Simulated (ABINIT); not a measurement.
# Li3ClO (Pm-3m) in ABINIT: notebook

Aim: see how the results for Li3ClO move with the level of theory and the settings. Levels: LDA, PBEsol. Tasks: dielectric tensor, positron lifetime.

All numbers are computed with ABINIT 10.8.3 (patched build); they aren't measurements. Logs are shortened: lines on timing, memory, paths and dates and some standing lists are left out, and cuts for length are marked. The log counts tension as positive stress, the text compression.

## Step 1: The structure

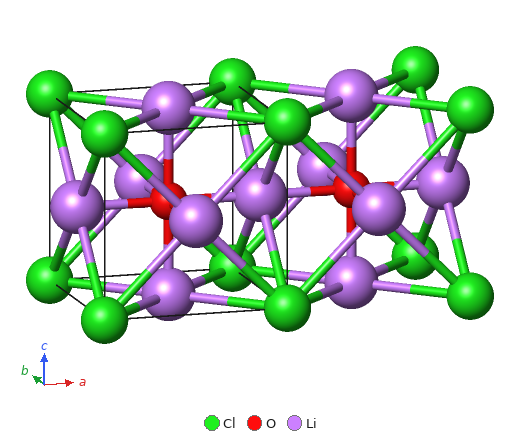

The structure, seen slightly off an axis (chlorine green, oxygen red, lithium purple).

The cell comes from a database or a generator and needn't be the stable form of this composition.

## Step 2: Dielectric tensor, LDA

run.abi reads:

```
# Datasets
ndtset 3

# Pseudopotentials
pp_dirpath "./"
pseudos "Cl.upf, O.upf, Li.upf"

# Structure
acell 7.3856865327 7.3856865327 7.3856865327
rprim
     1.0000000000     0.0000000000     0.0000000000
     0.0000000000     1.0000000000     0.0000000000
     0.0000000000     0.0000000000     1.0000000000
ntypat 3
znucl 17 8 3
natom 5
typat 1 2 3 3 3
xred
            0.0            0.0            0.0
            1/2            1/2            1/2
            1/2            1/2            0.0
            1/2            0.0            1/2
            0.0            1/2            1/2

# Plane-wave basis
ecut 952.398519 eV

# k points
ngkpt 6 6 6
nshiftk 1
shiftk 0.5 0.5 0.5

# Exchange and correlation
ixc 7

# Bands and occupations
nband 11
occopt 1

# SCF cycle
nstep 80
diemac 6.0

# Output
prteig 0
prtebands 0
prtwf 0
prtden 0
prtpot 0

# Dataset 1: ground state
kptopt1 1
tolvrs1 1.0e-15
prtwf1 1

# Dataset 2: derivatives of the wave functions by k
iscf2 -3
rfelfd2 2
rfdir2 1 1 1
getwfk2 1
kptopt2 2
nqpt2 1
qpt2 0.0 0.0 0.0
tolwfr2 1.0e-18
prtwf2 1

# Dataset 3: response at q = 0 to electric field
rfelfd3 3
rfdir3 1 1 1
getwfk3 1
getddk3 2
kptopt3 2
nqpt3 1
qpt3 0.0 0.0 0.0
tolvrs3 1.0e-9
```

mrgddb.in reads:

```
merged_DDB
Li3ClO
2
runo_DS1_DDB
runo_DS3_DDB
```

anaddb.abi reads:

```
ddb_filepath "merged_DDB"
output_file "anaddb.abo"
outdata_prefix "ana"
asr 1
chneut 1
dipdip 1
dieflag 2
enunit 0
```

Potentials or basis: PseudoDojo NC SR LDA v0.4.1 standard.

On the command line:

```bash
abinit run.abi > log 2>&1
mrgddb < mrgddb.in > mrgddb.log 2>&1
anaddb anaddb.abi > anaddb.log 2>&1
```

run.abo:

```text
.Version 10.8.3 of ABINIT
 DATASET    1 : space group Pm -3 m (#221); Bravais cP (primitive cubic)
================================================================================
 Values of the parameters that define the memory need for DATASET  1.
     intxc =       0    ionmov =       0      iscf =       7    lmnmax =       6
     lnmax =       6     mgfft =      40  mpssoang =       3    mqgrid =    3001
     natom =       5  nloc_mem =       1    nspden =       1   nspinor =       1
    nsppol =       1      nsym =      48    n1xccc =    2501    ntypat =       3
    occopt =       1   xclevel =       1
       mpw =        4013          nfft =       64000          nkpt =          10
================================================================================
================================================================================

 DATASET    2 : space group Pm -3 m (#221); Bravais cP (primitive cubic)
================================================================================
 Values of the parameters that define the memory need for DATASET  2 (RF).
     intxc =       0      iscf =      -3    lmnmax =       6     lnmax =       6
     mgfft =      40  mpssoang =       3    mqgrid =    3001     natom =       5
  nloc_mem =       1    nspden =       1   nspinor =       1    nsppol =       1
      nsym =      48    n1xccc =    2501    ntypat =       3    occopt =       1
   xclevel =       1
      nfft =       64000          nkpt =         108
================================================================================
================================================================================

 DATASET    3 : space group Pm -3 m (#221); Bravais cP (primitive cubic)
================================================================================
 Values of the parameters that define the memory need for DATASET  3 (RF).
     intxc =       0      iscf =       7    lmnmax =       6     lnmax =       6
     mgfft =      40  mpssoang =       3    mqgrid =    3001     natom =       5
  nloc_mem =       1    nspden =       1   nspinor =       1    nsppol =       1
      nsym =      48    n1xccc =    2501    ntypat =       3    occopt =       1
   xclevel =       1
      nfft =       64000          nkpt =         108
================================================================================
================================================================================

--------------------------------------------------------------------------------
------------- Echo of variables that govern the present computation ------------
--------------------------------------------------------------------------------
 -outvars: echo values of preprocessed input variables --------
            acell      7.3856865327E+00  7.3856865327E+00  7.3856865327E+00 Bohr
              amu      3.54527000E+01  1.59994000E+01  6.94100000E+00
           diemac      6.00000000E+00
             ecut      3.50000000E+01 Hartree
           getddk1          0
           getddk2          0
           getddk3          2
           getwfk1          0
           getwfk2          1
           getwfk3          1
             iscf1          7
             iscf2         -3
             iscf3          7
              ixc           7
           jdtset        1    2    3
                       outvar_i_n : Printing only first  50 k-points.
           kptopt1          1
           kptopt2          2
           kptopt3          2
         kptrlatt        6    0    0      0    6    0      0    0    6
          kptrlen      4.43141192E+01
            natom           5
            nband1         11
            nband2         11
            nband3         11
           ndtset           3
            ngfft          40      40      40
             nkpt1         10
             nkpt2        108
             nkpt3        108
             nqpt1          0
             nqpt2          1
             nqpt3          1
            nstep          80
             nsym          48
           ntypat           3
        optdriver1          0
        optdriver2          1
        optdriver3          1
           prtden           0
        prtebands           0
           prteig           0
            prtwf1          1
            prtwf2          1
            prtwf3          0
           rfelfd1          0
           rfelfd2          2
           rfelfd3          3
           shiftk      5.00000000E-01  5.00000000E-01  5.00000000E-01
          spgroup         221
           tolvrs1     1.00000000E-15
           tolvrs2     0.00000000E+00
           tolvrs3     1.00000000E-09
           tolwfr1     0.00000000E+00
           tolwfr2     1.00000000E-18
           tolwfr3     0.00000000E+00
[... 453 lines left out ...]
 Angles (23,13,12)=  9.00000000E+01  9.00000000E+01  9.00000000E+01 degrees
 setup1 : take into account q-point for computing boxcut.

 getcut: wavevector=  0.0000  0.0000  0.0000  ngfft=  40  40  40
         ecut(hartree)=     35.000   => boxcut(ratio)=   2.03362
--------------------------------------------------------------------------------

 ==>  initialize data related to q vector <==

 The list of irreducible perturbations for this q vector is:
    1)    idir= 1    ipert=   7

================================================================================

 The perturbation idir=   2  ipert=   7 is
 symmetric of a previously calculated perturbation.
 So, its SCF calculation is not needed.

 The perturbation idir=   3  ipert=   7 is
 symmetric of a previously calculated perturbation.
 So, its SCF calculation is not needed.

--------------------------------------------------------------------------------
 Perturbation wavevector (in red.coord.)   0.000000  0.000000  0.000000
 Perturbation : homogeneous electric field along direction   1
 The set of symmetries contains only one element for this perturbation.
 symkpt : not enough symmetry to change the number of k points.

--------------------------------------------------------------------------------

--------------------------------------------------------------------------------

 Initialisation of the first-order wave-functions :
  ireadwf=   0

--- !BeginCycle
iteration_state: {dtset: 3, }
solver: {iscf: 7, nstep: 80, nline: 4, wfoptalg: 0, }
tolerances: {tolvrs: 1.00E-09, }
...

     iter   2DEtotal(Ha)        deltaE(Ha) residm    vres2
-ETOT  1  -46.731400076473     -4.673E+01 4.712E-01 9.968E+03
 ETOT  2  -50.430870489485     -3.699E+00 2.507E-02 1.344E+03
 ETOT  3  -51.145347292428     -7.145E-01 3.756E-03 2.201E+01
 ETOT  4  -51.155386286800     -1.004E-02 3.758E-05 7.985E-02
 ETOT  5  -51.155420293521     -3.401E-05 1.604E-07 6.328E-04
 ETOT  6  -51.155420679081     -3.856E-07 3.399E-09 8.391E-06
 ETOT  7  -51.155420685059     -5.978E-09 5.289E-11 1.185E-06
 ETOT  8  -51.155420685426     -3.672E-10 1.066E-12 6.544E-09
 ETOT  9  -51.155420685429     -2.764E-12 2.964E-14 2.742E-10

 At SCF step    9       vres2   =  2.74E-10 < tolvrs=  1.00E-09 =>converged.
-open ddk wf file :runo_DS2_1WF16
-open ddk wf file :runo_DS2_1WF17
-open ddk wf file :runo_DS2_1WF18
================================================================================

 ----iterations are completed or convergence reached----

 Mean square residual over all n,k,spin=   25.378E-16; max=  29.644E-15

 2DEtotal=   -0.5115542069E+02 Ha. Also 2DEtotal=   -0.139200991085E+04 eV
    (  non-var. 2DEtotal :   -5.1155419834E+01 Ha)
================================================================================

 ---- first-order wavefunction calculations are completed ----

 ==> Compute Derivative Database <==
 The violation of the charge neutrality conditions
 by the effective charges is as follows :
    atom        electric field
 displacement     direction
       1               1        0.000478        0.000000
       1               2        0.000000        0.000000
       1               3        0.000000        0.000000
       2               1        0.000000        0.000000
       2               2        0.000478        0.000000
       2               3        0.000000        0.000000
       3               1        0.000000        0.000000
       3               2        0.000000        0.000000
       3               3        0.000478        0.000000

 Effective charge tensors after
 imposition of the charge neutrality (if requested by user),
 and eventual restriction to some part :
   atom    displacement
         1         1   -1.285435E+00    0.000000E+00    0.000000E+00
         1         2    0.000000E+00   -1.285435E+00    0.000000E+00
         1         3    0.000000E+00    0.000000E+00   -1.285435E+00
         2         1   -2.025686E+00    0.000000E+00    0.000000E+00
         2         2    0.000000E+00   -2.025686E+00    0.000000E+00
         2         3    0.000000E+00    0.000000E+00   -2.025686E+00
         3         1    1.145446E+00    0.000000E+00    0.000000E+00
         3         2    0.000000E+00    1.145446E+00    0.000000E+00
         3         3    0.000000E+00    0.000000E+00    1.020228E+00
         4         1    1.145446E+00    0.000000E+00    0.000000E+00
         4         2    0.000000E+00    1.020228E+00    0.000000E+00
         4         3    0.000000E+00    0.000000E+00    1.145446E+00
         5         1    1.020228E+00    0.000000E+00    0.000000E+00
         5         2    0.000000E+00    1.145446E+00    0.000000E+00
         5         3    0.000000E+00    0.000000E+00    1.145446E+00
 Now, the imaginary part of the dynamical matrix is zeroed

  Dielectric tensor, in cartesian coordinates,
     j1       j2             matrix element
  dir pert dir pert     real part    imaginary part

   1    7   1    7         3.2047071444        -0.0000000000

   2    7   2    7         3.2047071444        -0.0000000000

   3    7   3    7         3.2047071444        -0.0000000000

  Effective charges, in cartesian coordinates,
  (from electric field response)
   if specified in the inputs, charge neutrality has been imposed
     j1       j2             matrix element
  dir pert dir pert     real part    imaginary part

   1    1   1    7        -1.2854351988         0.0000000000
   1    2   1    7        -2.0256856446         0.0000000000
   1    3   1    7         1.1454464513         0.0000000000
   1    4   1    7         1.1454464513         0.0000000000
   1    5   1    7         1.0202279409         0.0000000000
[... 7 lines left out ...]
   3    1   3    7        -1.2854351988         0.0000000000
   3    2   3    7        -2.0256856446         0.0000000000
   3    3   3    7         1.0202279409         0.0000000000
   3    4   3    7         1.1454464513         0.0000000000
   3    5   3    7         1.1454464513         0.0000000000

== END DATASET(S) ==============================================================
================================================================================

 -outvars: echo values of variables after computation  --------
            acell      7.3856865327E+00  7.3856865327E+00  7.3856865327E+00 Bohr
           etotal1    -5.4522650149E+01
           etotal2    -1.6060970045E+01
           etotal3    -5.1155420685E+01
            fcart1    -0.0000000000E+00 -0.0000000000E+00 -0.0000000000E+00
                      -0.0000000000E+00 -0.0000000000E+00 -0.0000000000E+00
                      -0.0000000000E+00 -0.0000000000E+00 -0.0000000000E+00
                      -0.0000000000E+00 -0.0000000000E+00 -0.0000000000E+00
                      -0.0000000000E+00 -0.0000000000E+00 -0.0000000000E+00
            fcart3     0.0000000000E+00  0.0000000000E+00  0.0000000000E+00
                       0.0000000000E+00  0.0000000000E+00  0.0000000000E+00
                       0.0000000000E+00  0.0000000000E+00  0.0000000000E+00
                       0.0000000000E+00  0.0000000000E+00  0.0000000000E+00
                       0.0000000000E+00  0.0000000000E+00  0.0000000000E+00
           strten1     2.0661524942E-04  2.0661524942E-04  2.0661524942E-04
                       0.0000000000E+00  0.0000000000E+00  0.0000000000E+00
           strten3     0.0000000000E+00  0.0000000000E+00  0.0000000000E+00
                       0.0000000000E+00  0.0000000000E+00  0.0000000000E+00
           xangst      0.0000000000E+00  0.0000000000E+00  0.0000000000E+00
                       1.9541684987E+00  1.9541684987E+00  1.9541684987E+00
                       1.9541684987E+00  1.9541684987E+00  0.0000000000E+00
                       1.9541684987E+00  0.0000000000E+00  1.9541684987E+00
                       0.0000000000E+00  1.9541684987E+00  1.9541684987E+00
             xred      0.0000000000E+00  0.0000000000E+00  0.0000000000E+00
                       5.0000000000E-01  5.0000000000E-01  5.0000000000E-01
                       5.0000000000E-01  5.0000000000E-01  0.0000000000E+00
                       5.0000000000E-01  0.0000000000E+00  5.0000000000E-01
                       0.0000000000E+00  5.0000000000E-01  5.0000000000E-01
 Calculation completed.
```

It took 11 min on 1 thread of Arm Neoverse V1, shared host; peak memory 0.3 GiB.

What came out:

```
Free energy                             : -1483.6369 eV
Electronic dielectric tensor (diagonal) : 3.20
Born charges (mean of the diagonal)     : Cl -1.29; O -2.03; Li +1.10 e
```

Electronic dielectric tensor:
```
3.20 0.00 0.00
0.00 3.20 0.00
0.00 0.00 3.20
```

Born effective charge tensors (e):
atom 1, Cl
```
-1.29  0.00  0.00
 0.00 -1.29  0.00
 0.00  0.00 -1.29
```
atom 2, O
```
-2.03  0.00  0.00
 0.00 -2.03  0.00
 0.00  0.00 -2.03
```
atom 3, Li
```
1.15 0.00 0.00
0.00 1.15 0.00
0.00 0.00 1.02
```
atom 4, Li
```
1.15 0.00 0.00
0.00 1.02 0.00
0.00 0.00 1.15
```
atom 5, Li
```
1.02 0.00 0.00
0.00 1.15 0.00
0.00 0.00 1.15
```

(Part 1 of 2 ends here.)
